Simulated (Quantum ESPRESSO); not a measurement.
**Electronic-structure run of Fe (part 1 of 2)**

System: Fe (1 atom in the cell).
Method: Kohn-Sham DFT of a periodic cell, LDA, SG15 PBE 1.2, spin-polarised (Quantum ESPRESSO 7.5).

The structure derives from an entry of the Crystallography Open Database.

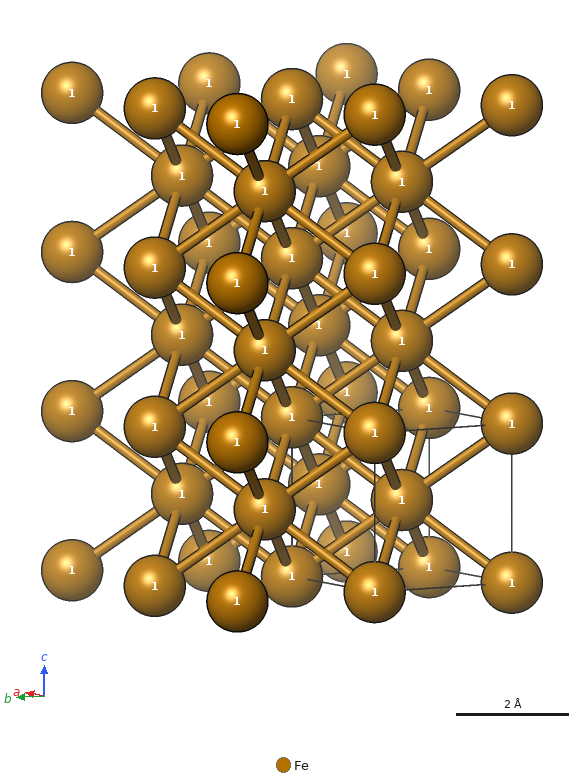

**Figure 1.** The input geometry (ball-and-stick view of the cell 2 times as large as that of the calculation, set on its symmetry axes, repeated 2 × 2 × 3, seen at an oblique angle; atoms are numbered from 1 in the order of the input). An atom can appear more than once, as a periodic image. Near neighbours in the periodic cell (some may lie outside the picture): Fe has 8 Fe at 2.50 Å.

Input file
```
&CONTROL
  calculation = 'scf'
  prefix = 'pwscf'
  outdir = './tmp'
  pseudo_dir = './pseudo'
  tprnfor = .true.
  tstress = .true.
  disk_io = 'low'
/
&SYSTEM
  ibrav = 0
  A = 2.49934932
  nat = 1
  ntyp = 1
  ecutwfc = 70
  nbnd = 17
  input_dft = 'pz'
  occupations = 'smearing'
  smearing = 'fd'
  degauss = 0.00367493
  nspin = 2
  starting_magnetization(1) = 0.1875
/
&ELECTRONS
  conv_thr = 2d-10
  electron_maxstep = 120
  mixing_beta = 0.3
/
ATOMIC_SPECIES
Fe    55.8450 Fe_ONCV_PBE-1.2.upf
CELL_PARAMETERS alat
  -0.5773502681    0.5773502681    0.5773502681
   0.5773502681   -0.5773502681    0.5773502681
   0.5773502681    0.5773502681   -0.5773502681
ATOMIC_POSITIONS alat
Fe     0.0000000000    0.0000000000    0.0000000000
K_POINTS automatic
13 13 13 0 0 0
```

File bands.in
```
&CONTROL
  calculation = 'bands'
  prefix = 'pwscf'
  outdir = './tmp'
  pseudo_dir = './pseudo'
  disk_io = 'low'
  verbosity = 'high'
/
&SYSTEM
  ibrav = 0
  A = 2.49934932
  nat = 1
  ntyp = 1
  ecutwfc = 70
  nbnd = 17
  input_dft = 'pz'
  occupations = 'smearing'
  smearing = 'fd'
  degauss = 0.00367493
  nspin = 2
  starting_magnetization(1) = 0.1875
/
&ELECTRONS
  conv_thr = 1d-08
  electron_maxstep = 120
  mixing_beta = 0.3
  diago_full_acc = .true.
  startingwfc = 'random'
/
ATOMIC_SPECIES
Fe    55.8450 Fe_ONCV_PBE-1.2.upf
CELL_PARAMETERS alat
  -0.5773502681    0.5773502681    0.5773502681
   0.5773502681   -0.5773502681    0.5773502681
   0.5773502681    0.5773502681   -0.5773502681
ATOMIC_POSITIONS alat
Fe     0.0000000000    0.0000000000    0.0000000000
K_POINTS crystal
60
 0.0000000000  0.0000000000  0.0000000000 1
 0.0416666667 -0.0416666667  0.0416666667 1
 0.0833333333 -0.0833333333  0.0833333333 1
 0.1250000000 -0.1250000000  0.1250000000 1
 0.1666666667 -0.1666666667  0.1666666667 1
 0.2083333333 -0.2083333333  0.2083333333 1
 0.2500000000 -0.2500000000  0.2500000000 1
 0.2916666667 -0.2916666667  0.2916666667 1
 0.3333333333 -0.3333333333  0.3333333333 1
 0.3750000000 -0.3750000000  0.3750000000 1
 0.4166666667 -0.4166666667  0.4166666667 1
 0.4583333333 -0.4583333333  0.4583333333 1
 0.5000000000 -0.5000000000  0.5000000000 1
 0.4375000000 -0.4375000000  0.5000000000 1
 0.3750000000 -0.3750000000  0.5000000000 1
 0.3125000000 -0.3125000000  0.5000000000 1
 0.2500000000 -0.2500000000  0.5000000000 1
 0.1875000000 -0.1875000000  0.5000000000 1
 0.1250000000 -0.1250000000  0.5000000000 1
 0.0625000000 -0.0625000000  0.5000000000 1
 0.0000000000  0.0000000000  0.5000000000 1
 0.0000000000  0.0000000000  0.4444444444 1
 0.0000000000  0.0000000000  0.3888888889 1
 0.0000000000  0.0000000000  0.3333333333 1
 0.0000000000  0.0000000000  0.2777777778 1
 0.0000000000  0.0000000000  0.2222222222 1
 0.0000000000  0.0000000000  0.1666666667 1
 0.0000000000  0.0000000000  0.1111111111 1
 0.0000000000  0.0000000000  0.0555555556 1
 0.0000000000  0.0000000000  0.0000000000 1
 0.0227272727  0.0227272727  0.0227272727 1
 0.0454545455  0.0454545455  0.0454545455 1
 0.0681818182  0.0681818182  0.0681818182 1
 0.0909090909  0.0909090909  0.0909090909 1
 0.1136363636  0.1136363636  0.1136363636 1
 0.1363636364  0.1363636364  0.1363636364 1
 0.1590909091  0.1590909091  0.1590909091 1
 0.1818181818  0.1818181818  0.1818181818 1
 0.2045454545  0.2045454545  0.2045454545 1
 0.2272727273  0.2272727273  0.2272727273 1
 0.2500000000  0.2500000000  0.2500000000 1
 0.2708333333  0.1875000000  0.2708333333 1
 0.2916666667  0.1250000000  0.2916666667 1
 0.3125000000  0.0625000000  0.3125000000 1
 0.3333333333  0.0000000000  0.3333333333 1
 0.3541666667 -0.0625000000  0.3541666667 1
 0.3750000000 -0.1250000000  0.3750000000 1
 0.3958333333 -0.1875000000  0.3958333333 1
 0.4166666667 -0.2500000000  0.4166666667 1
 0.4375000000 -0.3125000000  0.4375000000 1
 0.4583333333 -0.3750000000  0.4583333333 1
 0.4791666667 -0.4375000000  0.4791666667 1
 0.5000000000 -0.5000000000  0.5000000000 1
 0.2500000000  0.2500000000  0.2500000000 1
 0.2083333333  0.2083333333  0.2916666667 1
 0.1666666667  0.1666666667  0.3333333333 1
 0.1250000000  0.1250000000  0.3750000000 1
 0.0833333333  0.0833333333  0.4166666667 1
 0.0416666667  0.0416666667  0.4583333333 1
 0.0000000000  0.0000000000  0.5000000000 1
```

Launch command:
```bash
OMP_NUM_THREADS=1 pw.x -in pw.in > pw.out
OMP_NUM_THREADS=1 pw.x -in bands.in > bands.out
```

Log
```
This program is part of the open-source Quantum ESPRESSO suite
     for quantum simulation of materials; please cite
         "P. Giannozzi et al., J. Phys.:Condens. Matter 21 395502 (2009);
         "P. Giannozzi et al., J. Phys.:Condens. Matter 29 465901 (2017);
         "P. Giannozzi et al., J. Chem. Phys. 152 154105 (2020);
          URL
     in publications or presentations arising from this work. More details at

     IMPORTANT: XC functional enforced from input :
     Exchange-correlation= PZ
                           (   1   1   0   0   0   0   0)
     Any further DFT definition will be discarded
     Please, verify this is what you really want

     Message from routine setup:
     using ibrav=0 with symmetry is DISCOURAGED, use correct ibrav instead

     G-vector sticks info
     --------------------
     sticks:   dense  smooth     PW     G-vecs:    dense   smooth      PW
     Sum         471     471    155                 6459     6459    1205

     Using Slab Decomposition

     bravais-lattice index     =            0
     lattice parameter (alat)  =       4.7231  a.u.
     unit-cell volume          =      81.1065 (a.u.)^3
     number of atoms/cell      =            1
     number of atomic types    =            1
     number of electrons       =        16.00
     number of Kohn-Sham states=           17
     kinetic-energy cutoff     =      70.0000  Ry
     charge density cutoff     =     280.0000  Ry
     scf convergence threshold =      2.0E-10
     mixing beta               =       0.3000
     number of iterations used =            8  plain     mixing
     Exchange-correlation= PZ
                           (   1   1   0   0   0   0   0)

     celldm(1)=   4.723086  celldm(2)=   0.000000  celldm(3)=   0.000000
     celldm(4)=   0.000000  celldm(5)=   0.000000  celldm(6)=   0.000000

     crystal axes: (cart. coord. in units of alat)
               a(1) = (  -0.577350   0.577350   0.577350 )
               a(2) = (   0.577350  -0.577350   0.577350 )
               a(3) = (   0.577350   0.577350  -0.577350 )

     reciprocal axes: (cart. coord. in units 2 pi/alat)
               b(1) = (  0.000000  0.866025  0.866025 )
               b(2) = (  0.866025  0.000000  0.866025 )
               b(3) = (  0.866025  0.866025  0.000000 )

     PseudoPot. # 1 for Fe read from file:
     Fe_ONCV_PBE-1.2.upf
     Pseudo is Norm-conserving, Zval = 16.0
     Generated using ONCVPSP code by D. R. Hamann
     Using radial grid of  602 points,  6 beta functions with:
                l(1) =   0
                l(2) =   0
                l(3) =   1
                l(4) =   1
                l(5) =   2
                l(6) =   2

     atomic species   valence    mass     pseudopotential
     Fe               16.00    55.84500     Fe( 1.00)

     Starting magnetic structure
     atomic species   magnetization
     Fe              0.188

     48 Sym. Ops., with inversion, found

   Cartesian axes

     site n.     atom                  positions (alat units)
         1        Fe     tau(   1) = (   0.0000000   0.0000000   0.0000000  )

     number of k points=    84  Fermi-Dirac smearing, width (Ry)=  0.0037
                       cart. coord. in units 2pi/alat
        k(    1) = (   0.0000000   0.0000000   0.0000000), wk =   0.0004552
        k(    2) = (   0.0666173   0.0666173   0.0000000), wk =   0.0054620
        k(    3) = (   0.1332347   0.1332347   0.0000000), wk =   0.0054620
        k(    4) = (   0.1998520   0.1998520   0.0000000), wk =   0.0054620
        k(    5) = (   0.2664694   0.2664694   0.0000000), wk =   0.0054620
        k(    6) = (   0.3330867   0.3330867   0.0000000), wk =   0.0054620
        k(    7) = (   0.3997040   0.3997040   0.0000000), wk =   0.0054620
        k(    8) = (   0.1332347   0.0666173   0.0666173), wk =   0.0109240
        k(    9) = (   0.1998520   0.1332347   0.0666173), wk =   0.0218480
        k(   10) = (   0.2664694   0.1998520   0.0666173), wk =   0.0218480
        k(   11) = (   0.3330867   0.2664694   0.0666173), wk =   0.0218480
        k(   12) = (   0.3997040   0.3330867   0.0666173), wk =   0.0218480
        k(   13) = (   0.4663214   0.3997040   0.0666173), wk =   0.0109240
        k(   14) = (   0.2664694   0.1332347   0.1332347), wk =   0.0109240
        k(   15) = (   0.3330867   0.1998520   0.1332347), wk =   0.0218480
        k(   16) = (   0.3997040   0.2664694   0.1332347), wk =   0.0218480
        k(   17) = (   0.4663214   0.3330867   0.1332347), wk =   0.0218480
        k(   18) = (   0.3997040   0.1998520   0.1998520), wk =   0.0109240
        k(   19) = (   0.4663214   0.2664694   0.1998520), wk =   0.0218480
        k(   20) = (   0.5329387   0.3330867   0.1998520), wk =   0.0109240
        k(   21) = (   0.5329387   0.2664694   0.2664694), wk =   0.0109240
        k(   22) = (   0.1332347   0.1332347   0.1332347), wk =   0.0036413
        k(   23) = (   0.1998520   0.1998520   0.1332347), wk =   0.0109240
        k(   24) = (   0.2664694   0.2664694   0.1332347), wk =   0.0109240
        k(   25) = (   0.3330867   0.3330867   0.1332347), wk =   0.0109240
        k(   26) = (   0.3997040   0.3997040   0.1332347), wk =   0.0109240
        k(   27) = (   0.0000000   0.0000000   0.1332347), wk =   0.0027310
        k(   28) = (   0.2664694   0.1998520   0.1998520), wk =   0.0109240
        k(   29) = (   0.3330867   0.2664694   0.1998520), wk =   0.0218480
        k(   30) = (   0.3997040   0.3330867   0.1998520), wk =   0.0218480
        k(   31) = (   0.4663214   0.3997040   0.1998520), wk =   0.0109240
        k(   32) = (   0.0000000  -0.0666173   0.1998520), wk =   0.0109240
        k(   33) = (   0.3997040   0.2664694   0.2664694), wk =   0.0109240
        k(   34) = (   0.4663214   0.3330867   0.2664694), wk =   0.0218480
        k(   35) = (   0.0000000  -0.1332347   0.2664694), wk =   0.0109240
        k(   36) = (   0.0666173  -0.0666173   0.2664694), wk =   0.0109240
        k(   37) = (   0.5329387   0.3330867   0.3330867), wk =   0.0036413
        k(   38) = (   0.0000000  -0.1998520   0.3330867), wk =   0.0109240
        k(   39) = (   0.0666173  -0.1332347   0.3330867), wk =   0.0218480
        k(   40) = (   0.0000000  -0.2664694   0.3997040), wk =   0.0109240
        k(   41) = (   0.0666173  -0.1998520   0.3997040), wk =   0.0218480
        k(   42) = (   0.1332347  -0.1332347   0.3997040), wk =   0.0109240
        k(   43) = (  -0.0000000  -0.3330867   0.4663214), wk =   0.0109240
        k(   44) = (   0.0666173  -0.2664694   0.4663214), wk =   0.0218480
        k(   45) = (   0.1332347  -0.1998520   0.4663214), wk =   0.0218480
        k(   46) = (  -0.7994081  -0.3330867  -0.3330867), wk =   0.0109240
        k(   47) = (  -0.7327907  -0.2664694  -0.3330867), wk =   0.0218480
        k(   48) = (  -0.6661734  -0.1998520  -0.3330867), wk =   0.0109240
        k(   49) = (  -0.6661734  -0.2664694  -0.2664694), wk =   0.0109240
        k(   50) = (   0.2664694   0.2664694   0.2664694), wk =   0.0036413
        k(   51) = (   0.3330867   0.3330867   0.2664694), wk =   0.0109240
        k(   52) = (   0.3997040   0.3997040   0.2664694), wk =   0.0109240
        k(   53) = (   0.0000000   0.0000000   0.2664694), wk =   0.0027310
        k(   54) = (   0.3997040   0.3330867   0.3330867), wk =   0.0109240
        k(   55) = (   0.4663214   0.3997040   0.3330867), wk =   0.0109240
        k(   56) = (   0.0000000  -0.0666173   0.3330867), wk =   0.0109240
        k(   57) = (   0.0000000  -0.1332347   0.3997040), wk =   0.0109240
```

Timing: the LDA band structure behind this needed 53 s of wall time on one thread of Arm Neoverse V1. The host was shared with other jobs, which can slow a run.
